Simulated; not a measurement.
## Geometry relaxation of Al₄As₄H (part 3 of 3)

Continued. System: Al₄As₄H (slab, 9 atoms in the cell). Method: DFT PBEsol, scalar-relativistic, plane waves, PAW, spin-polarised; cutoff 420 eV, 7×5×1 k-mesh, Gaussian smearing of 0.05 eV, collinear spins. The structure derives from an entry of the Crystallography Open Database. The input holds or restrains some coordinates. It belongs to a series of runs on one base structure; here: H put at a top As site.

Geometry of the input (Å; fractional positions):
```
4.0125  0.0000  0.0000
0.0000  5.6746  0.0000
0.0000  0.0000  25.0188
Al 0.5000  0.5000  0.3397
As 0.0000  0.2500  0.3397
Al 0.0000  0.0000  0.4199
As 0.5000  0.7500  0.4199
Al 0.5000  0.5024  0.5037
As 0.0000  0.2549  0.5004
Al 0.0000  -0.0744  0.5609
As 0.5000  0.7192  0.5886
H  0.5000  0.7192  0.6486
```

## Output, continued
```
  k-point 11 ↓: bands = ["-36.3941", "-36.3715", "-36.3394", "-36.3111", "-36.3094", "-35.9571", "-35.9525", "-35.9522", "-35.9466", "-35.9405", "-35.9232", "-35.9180", "-35.9114", "-35.8829", "-35.8808", "-35.2336", "-35.2316", "-35.1686", "-35.1488", "-35.1345", "-12.3750", "-11.7046", "-11.5961", "-10.6226", "-7.4081", "-6.6033", "-6.1811", "-6.0166", "-5.6569", "-4.2361", "-3.9375", "-3.5816", "-3.2805", "-2.7741", "-2.6122", "-1.2651", "-0.4068", "-0.1345", "1.5155", "1.9050", "2.1793", "2.4161", "2.7868", "3.0936", "3.4747", "3.6839"]
--- Relaxed structure (13 steps of the walk, 13 accepted, 0 SCFs on fresh bases) ---
  F+E_penalty+E_count = -21365.60764260 eV   max|allowed force component| = 1.789e-2 eV/Å
  atoms:
    - { symbol: Al, position: [0.5, 0.49999999999999994, 0.3397442611] }
    - { symbol: As, position: [0.0, 0.24999999999999997, 0.3397442611] }
    - { symbol: Al, position: [0.0, 0.0, 0.4199348117000001] }
    - { symbol: As, position: [0.5, 0.75, 0.4199348117000001] }
    - { symbol: Al, position: [0.5, 0.4867148979630851, 0.5001563404671464] }
    - { symbol: As, position: [0.0, 0.23018494723747193, 0.5053066614425105] }
    - { symbol: Al, position: [0.0, -0.18415014293356, 0.5370333854584156] }
    - { symbol: As, position: [0.5, 0.7467384893317052, 0.5923099916896197] }
    - { symbol: H, position: [0.5, 0.48090909240319146, 0.6036143046041021] }
--- Löwdin populations: 9 sites ---
  site symbol       q [e]    m [muB]
     0     Al      2.5202    -0.0636
     1     As     15.4319     0.0022
     2     Al      2.6372    -0.0044
     3     As     15.2920    -0.0011
     4     Al      2.6481    -0.0071
     5     As     15.3274    -0.0053
     6     Al      2.7393    -0.0202
     7     As     15.1292    -0.0156
     8      H      0.9362     0.0001
  spilling = 0.004637 (of n_electrons = 73.000000)
```

## File populations.tsv
```
# site	symbol	l	j	q_up	q_dn
# orbitals = lowdin
# n_electrons = 73.000000
# spilling = 0.004637
0	Al	0_3S	-	0.507299	0.527173
0	Al	1_3P	-	0.721007	0.764753
1	As	0_4S	-	0.783211	0.783303
1	As	1_4P	-	1.935192	1.932850
1	As	2_3D	-	4.998674	4.998683
2	Al	0_3S	-	0.443239	0.445781
2	Al	1_3P	-	0.873137	0.875007
3	As	0_4S	-	0.751316	0.754150
3	As	1_4P	-	1.895824	1.894100
3	As	2_3D	-	4.998318	4.998328
4	Al	0_3S	-	0.430865	0.432155
4	Al	1_3P	-	0.889632	0.895462
5	As	0_4S	-	0.756888	0.758610
5	As	1_4P	-	1.905796	1.909323
5	As	2_3D	-	4.998366	4.998370
6	Al	0_3S	-	0.473968	0.478644
6	Al	1_3P	-	0.885585	0.901064
7	As	0_4S	-	0.793449	0.793640
7	As	1_4P	-	1.765144	1.780520
7	As	2_3D	-	4.998245	4.998244
8	H	0_1S	-	0.468160	0.468034
```

## Trajectory as extended XYZ (Å, eV, eV/Å), 11 of the 13 frames kept, from step=1 to step=13
```
9
Lattice="4.0125 0.0000 0.0000 0.0000 5.6746 0.0000 0.0000 0.0000 25.0188" Properties=species:S:1:pos:R:3:forces:R:3 step=1 energy=-21365.12141
Al    2.0063    2.8373    8.5000    0.0000  -1.0228   0.9164
As    0.0000    1.4186    8.5000    0.0000   0.1795  -0.9221
Al    0.0000    0.0000   10.5063    0.0000   0.2974  -0.2030
As    2.0063    4.2559   10.5063    0.0000   0.3683   0.2862
Al    2.0063    2.8509   12.6030    0.0000  -0.2113  -0.6338
As    0.0000    1.4463   12.5192    0.0000  -0.0869   0.3434
Al    0.0000   -0.4221   14.0336    0.0000   0.1601  -0.5486
As    2.0063    4.0813   14.7263    0.0000   0.6561  -0.0072
H     2.0063    4.0813   16.2263    0.0000  -0.3404   0.7690
9
Lattice="4.0125 0.0000 0.0000 0.0000 5.6746 0.0000 0.0000 0.0000 25.0188" Properties=species:S:1:pos:R:3:forces:R:3 step=2 energy=-21365.26483
Al    2.0063    2.8373    8.5000    0.0000  -1.0520   0.9117
As    0.0000    1.4186    8.5000    0.0000   0.2088  -0.9516
Al    0.0000    0.0000   10.5063    0.0000   0.3783  -0.1267
As    2.0063    4.2559   10.5063    0.0000   0.4753   0.1399
Al    2.0063    2.8828   12.5838    0.0000  -0.0355  -0.0578
As    0.0000    1.4837   12.5112    0.0000   0.0657   0.1078
Al    0.0000   -0.4122   13.9342    0.0000  -0.2550  -0.0353
As    2.0063    4.1581   14.7689    0.0000   0.3455   0.1636
H     2.0063    3.9034   16.3018    0.0000  -0.1310  -0.1514
9
Lattice="4.0125 0.0000 0.0000 0.0000 5.6746 0.0000 0.0000 0.0000 25.0188" Properties=species:S:1:pos:R:3:forces:R:3 step=3 energy=-21365.30774
Al    2.0063    2.8373    8.5000    0.0000  -1.0836   0.9307
As    0.0000    1.4186    8.5000    0.0000   0.2436  -0.9917
Al    0.0000    0.0000   10.5063    0.0000   0.4353  -0.0327
As    2.0063    4.2559   10.5063    0.0000   0.5016   0.1103
Al    2.0063    2.8895   12.5844    0.0000   0.0108   0.1057
As    0.0000    1.4893   12.5239    0.0000   0.0525  -0.0060
Al    0.0000   -0.4696   13.8577    0.0000  -0.2001   0.0169
As    2.0063    4.2021   14.7691    0.0000  -0.0045   0.3091
H     2.0063    3.7161   16.2617    0.0000   0.0444  -0.4422
9
Lattice="4.0125 0.0000 0.0000 0.0000 5.6746 0.0000 0.0000 0.0000 25.0188" Properties=species:S:1:pos:R:3:forces:R:3 step=5 energy=-21365.40173
Al    2.0063    2.8373    8.5000    0.0000  -1.1695   1.0375
As    0.0000    1.4186    8.5000    0.0000   0.3463  -1.1309
Al    0.0000    0.0000   10.5063    0.0000   0.4832   0.0488
As    2.0063    4.2559   10.5063    0.0000   0.5032   0.1012
Al    2.0063    2.8972   12.6176    0.0000  -0.1614  -0.1522
As    0.0000    1.4854   12.5282    0.0000  -0.0438   0.0211
Al    0.0000   -0.6498   13.6286    0.0000  -0.0573  -0.0122
As    2.0063    4.2610   14.7294    0.0000   0.1163   0.3007
H     2.0063    3.4359   16.0247    0.0000  -0.0169  -0.2139
9
Lattice="4.0125 0.0000 0.0000 0.0000 5.6746 0.0000 0.0000 0.0000 25.0188" Properties=species:S:1:pos:R:3:forces:R:3 step=6 energy=-21365.44360
Al    2.0063    2.8373    8.5000    0.0000  -1.1697   1.0520
As    0.0000    1.4186    8.5000    0.0000   0.3525  -1.1322
Al    0.0000    0.0000   10.5063    0.0000   0.4743   0.0154
As    2.0063    4.2559   10.5063    0.0000   0.4552   0.1395
Al    2.0063    2.8768   12.6222    0.0000  -0.0141  -0.1876
As    0.0000    1.4613   12.5427    0.0000  -0.0390   0.0582
Al    0.0000   -0.7238   13.5699    0.0000  -0.1173  -0.0485
As    2.0063    4.2969   14.7426    0.0000  -0.0418   0.3975
H     2.0063    3.2830   15.9035    0.0000   0.1003  -0.2945
9
Lattice="4.0125 0.0000 0.0000 0.0000 5.6746 0.0000 0.0000 0.0000 25.0188" Properties=species:S:1:pos:R:3:forces:R:3 step=7 energy=-21365.49651
Al    2.0063    2.8373    8.5000    0.0000  -1.1698   1.0639
As    0.0000    1.4186    8.5000    0.0000   0.3506  -1.1315
Al    0.0000    0.0000   10.5063    0.0000   0.5389   0.0573
As    2.0063    4.2559   10.5063    0.0000   0.4271   0.0934
Al    2.0063    2.8601   12.6085    0.0000  -0.0605  -0.1220
As    0.0000    1.4205   12.5842    0.0000  -0.0336  -0.0090
Al    0.0000   -0.8416   13.4946    0.0000  -0.1190   0.0293
As    2.0063    4.3333   14.7717    0.0000  -0.2083   0.4633
H     2.0063    3.1437   15.7739    0.0000   0.2766  -0.4437
9
Lattice="4.0125 0.0000 0.0000 0.0000 5.6746 0.0000 0.0000 0.0000 25.0188" Properties=species:S:1:pos:R:3:forces:R:3 step=8 energy=-21365.55014
Al    2.0063    2.8373    8.5000    0.0000  -1.1598   1.0758
As    0.0000    1.4186    8.5000    0.0000   0.3416  -1.1220
Al    0.0000    0.0000   10.5063    0.0000   0.5209   0.0359
As    2.0063    4.2559   10.5063    0.0000   0.3873   0.0800
Al    2.0063    2.8354   12.5990    0.0000   0.0085  -0.1050
As    0.0000    1.3792   12.6040    0.0000  -0.0112   0.0618
Al    0.0000   -0.9276   13.4726    0.0000  -0.0459  -0.0003
As    2.0063    4.3872   14.8190    0.0000  -0.3420   0.3182
H     2.0063    3.0474   15.6060    0.0000   0.3012  -0.3437
9
Lattice="4.0125 0.0000 0.0000 0.0000 5.6746 0.0000 0.0000 0.0000 25.0188" Properties=species:S:1:pos:R:3:forces:R:3 step=9 energy=-21365.58405
Al    2.0063    2.8373    8.5000    0.0000  -1.1418   1.0750
As    0.0000    1.4186    8.5000    0.0000   0.3170  -1.0923
Al    0.0000    0.0000   10.5063    0.0000   0.5755   0.1575
As    2.0063    4.2559   10.5063    0.0000   0.3952  -0.0306
Al    2.0063    2.8130   12.5549    0.0000  -0.0656   0.0452
As    0.0000    1.3480   12.6494    0.0000  -0.0068  -0.1219
Al    0.0000   -0.9846   13.4666    0.0000  -0.0416   0.0660
As    2.0063    4.3450   14.8399    0.0000  -0.0842   0.0455
H     2.0063    2.9360   15.4465    0.0000   0.0531  -0.1442
9
Lattice="4.0125 0.0000 0.0000 0.0000 5.6746 0.0000 0.0000 0.0000 25.0188" Properties=species:S:1:pos:R:3:forces:R:3 step=11 energy=-21365.60730
Al    2.0063    2.8373    8.5000    0.0000  -1.1219   1.0650
As    0.0000    1.4186    8.5000    0.0000   0.2982  -1.0475
Al    0.0000    0.0000   10.5063    0.0000   0.4978   0.0632
As    2.0063    4.2559   10.5063    0.0000   0.3093  -0.0505
Al    2.0063    2.7544   12.5148    0.0000   0.0100  -0.0003
As    0.0000    1.2962   12.6483    0.0000   0.0174  -0.0145
Al    0.0000   -1.0529   13.4463    0.0000  -0.0038  -0.0139
As    2.0063    4.2340   14.8274    0.0000  -0.0857   0.0192
H     2.0063    2.7242   15.1225    0.0000   0.0787  -0.0207
9
Lattice="4.0125 0.0000 0.0000 0.0000 5.6746 0.0000 0.0000 0.0000 25.0188" Properties=species:S:1:pos:R:3:forces:R:3 step=12 energy=-21365.60764
Al    2.0063    2.8373    8.5000    0.0000  -1.1262   1.0593
As    0.0000    1.4186    8.5000    0.0000   0.3036  -1.0500
Al    0.0000    0.0000   10.5063    0.0000   0.5056   0.0572
As    2.0063    4.2559   10.5063    0.0000   0.3306  -0.0700
Al    2.0063    2.7619   12.5133    0.0000  -0.0114  -0.0004
As    0.0000    1.3062   12.6422    0.0000  -0.0087  -0.0018
Al    0.0000   -1.0450   13.4359    0.0000   0.0073   0.0029
As    2.0063    4.2374   14.8189    0.0000  -0.0179   0.0050
H     2.0063    2.7290   15.1017    0.0000   0.0171  -0.0022
9
Lattice="4.0125 0.0000 0.0000 0.0000 5.6746 0.0000 0.0000 0.0000 25.0188" Properties=species:S:1:pos:R:3:forces:R:3 step=13 energy=-21365.60764
Al    2.0063    2.8373    8.5000    0.0000  -1.1262   1.0593
As    0.0000    1.4186    8.5000    0.0000   0.3036  -1.0500
Al    0.0000    0.0000   10.5063    0.0000   0.5056   0.0571
As    2.0063    4.2559   10.5063    0.0000   0.3306  -0.0699
Al    2.0063    2.7619   12.5133    0.0000  -0.0114  -0.0005
As    0.0000    1.3062   12.6422    0.0000  -0.0087  -0.0018
Al    0.0000   -1.0450   13.4359    0.0000   0.0073   0.0029
As    2.0063    4.2374   14.8189    0.0000  -0.0179   0.0050
H     2.0063    2.7290   15.1017    0.0000   0.0171  -0.0022
```

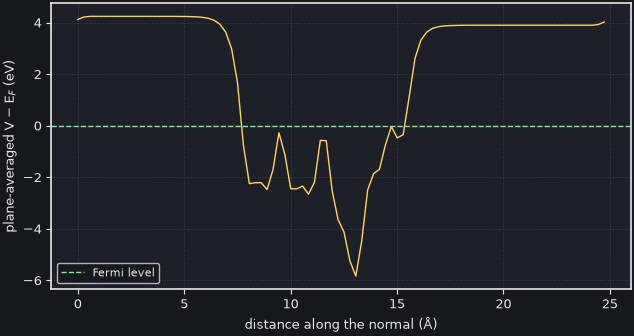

Figure 1. Plane average of the electrostatic potential energy of an electron across the cell, from the Fermi level. The vacuum level lies 3.90 eV above the Fermi level on the upper side and 4.24 eV on the lower.

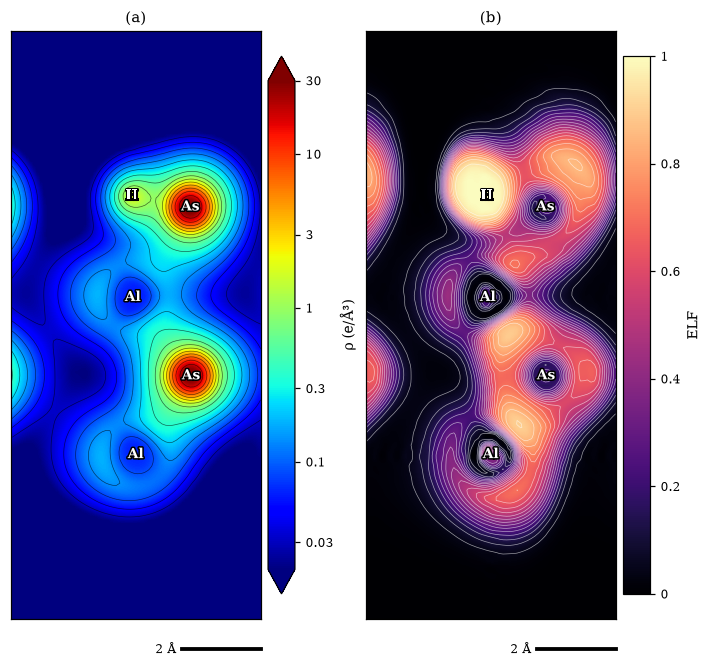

Figure 2. (a) valence charge density (pseudo); (b) electron localisation function on the (100) plane of the calculation cell, a cut from vacuum to vacuum. Atoms in the plane: Al, As and H. As–H (1.53 Å): ρ at the midpoint is about 1.3 e/Å³, with its minimum of 0.97 e/Å³ about 1.0 Å from As; the ELF climbs to about 1 towards the hydrogen, as it does in any bond to H. Al–As (2.46 Å): the density is about 0.46 e/Å³ at the midpoint; the ELF peaks at about 0.90 between the atoms (localised, shared-pair bonding). Al–As (2.50 Å): ρ is about 0.43 e/Å³ halfway; the ELF peaks at about 0.90 between the atoms (a shared electron pair). Al–As (2.74 Å): ρ is about 0.29 e/Å³ halfway; the ELF peaks at about 0.70 between the atoms. The density dies away to nearly zero in the vacuum. The plotted fields are those of the smooth pseudo-waves, so they aren't physical inside the PAW spheres.

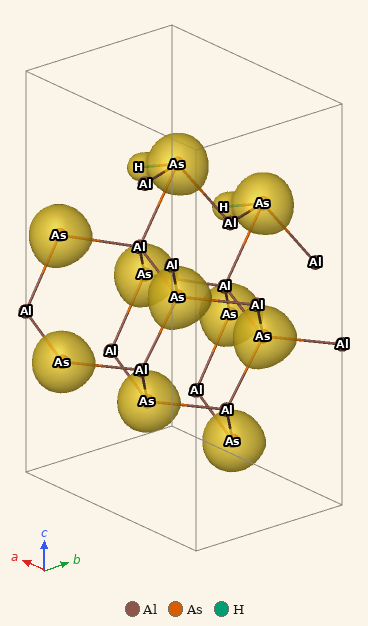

Figure 3. Isosurface of the valence electron density at 0.6 e/Å³ (yellow), seen at an oblique angle. Sticks mark near contacts. At this value the density breaks into separate islands; it holds about 65 % of the electrons treated as valence. It is pinched off along the Al–As (2.46 Å), Al–As (2.50 Å) and Al–As (2.74 Å) contacts. On the grid the lowest density along these lines, outside the cores, is 0.97 e/Å³ (As–H, 1.53 Å), 0.35 e/Å³ (Al–As, 2.46 Å), 0.32 e/Å³ (Al–As, 2.50 Å) and 0.22 e/Å³ (Al–As, 2.74 Å).

## Results in brief

```csv
quantity,value
outcome,converged under the restraints of the input
electrons treated,73
free energy,−21365.6076 eV
"work function, top face",3.90 eV
"work function, bottom face",4.24 eV
Fermi energy,−0.403 eV
gap on the k-point mesh,none (metallic)
net moment of the cell,−0.12 μB
integrated absolute moment,0.13 μB
final volume,569.67 Å³
work function (upper face),3.90 eV
"largest force (length of the vector) at the end, held atoms and coordinates included",1.546 eV/Å
wall time,6.1 min (CPU time 12 min)
peak memory,1.1 GiB
```

## Remarks

The program warns: starting moments were lost or changed; the exchange-correlation potential is rough where the density is thin.

Hardware: 2 threads of Intel Xeon 6975P-C (Granite Rapids). The host was shared, and the program was a development build.
